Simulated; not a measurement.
Input

```
crystal:
  lattice:
    - [5.0894359771, 0.0, 0.0]
    - [0.0, -5.0894359771, 0.0]
    - [0.0, 0.0, -5.0894359771]
  atoms:
    - { symbol: Zr, position: [0.0, 0.0, 0.0] }
    - { symbol: Zr, position: [0.5, 0.5, 0.0] }
    - { symbol: Zr, position: [0.5, 0.0, 0.5] }
    - { symbol: Zr, position: [0.0, 0.5, 0.5] }
    - { symbol: O, position: [0.25, 0.25, 0.25] }
    - { symbol: O, position: [0.75, 0.75, 0.25] }
    - { symbol: O, position: [0.75, 0.25, 0.75] }
    - { symbol: O, position: [0.25, 0.75, 0.75] }
    - { symbol: O, position: [0.75, 0.75, 0.75] }
    - { symbol: O, position: [0.25, 0.25, 0.75] }
    - { symbol: O, position: [0.25, 0.75, 0.25] }
    - { symbol: O, position: [0.75, 0.25, 0.25] }
basis:
  ecutwfc: 500
kpoints:
  mp_grid: { grid: [6, 6, 6] }
hamiltonian:
  xc: r2scan
scf:
  occupations: { method: gaussian, width: 0.05 }
output:
  forces: true
  stress: true
  eigenvalues: true
  write_density: true
  write_potential: true
  elf: true
  volumetric_format: npy
```

Run with:

```sh
dft run input.yaml --threads 2 --pin off --max-ram 5120MiB --backend cpu --events-out ev --progress --plain --runs-dir out
```

Below, planes, directions and counts refer to the conventional cell (a = 5.09 Å, b = 5.09 Å, c = 5.09 Å, α = 90.00°, β = 90.00°, γ = 90.00°).

Space group Fm-3m.

These are results of an electronic-structure code, DFT r2SCAN, scalar-relativistic, plane waves, PAW, not measurements.

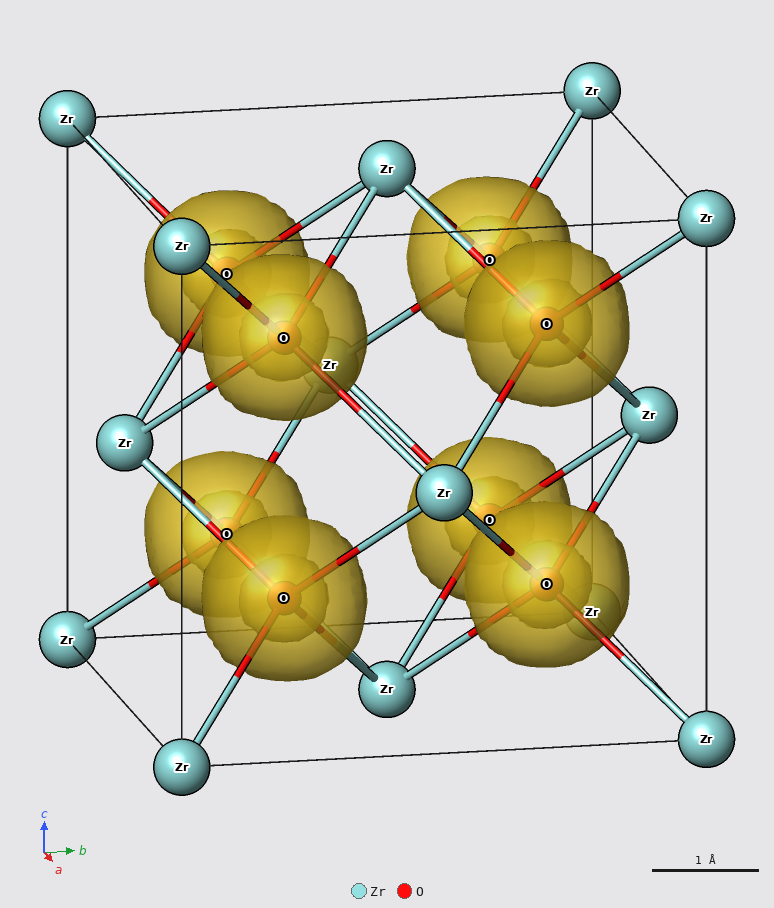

ZrO2. Isosurface of the ELF at 0.75 (yellow), seen slightly off an axis. Only the valence region is drawn (cores and ρ < 0.01 e/Å³ removed). Sticks mark near contacts.

In a PAW calculation such maps are meaningful between the atoms, not at the nuclei.

### Identify the bonds, lone pairs and shells in this picture.

The surface consists of eight regions wrapped around O (the valence shell of each), counted in one cell of 12 atoms. Regions shared between cells count once.

Values along the shortest contacts:
Zr–O (2.20 Å): the ELF peaks at about 0.85 in the valence shell of O, 0.6 Å from its nucleus, and drops to about 0.20 between the two atoms (no localised pair shows between them).

### Metal or insulator at this level of theory?

It is gapped, with a Kohn–Sham gap of 3.9 eV on the k-point mesh, an upper bound to the gap of this method.

Run time: a run of the r2SCAN single point behind this (12 atoms in its input) took 26 s of wall time on 2 threads of Intel Xeon at 2.5 GHz (Skylake/Cascade Lake), with a peak memory of 0.77 GiB. The host was shared with other jobs. The program was a development build.
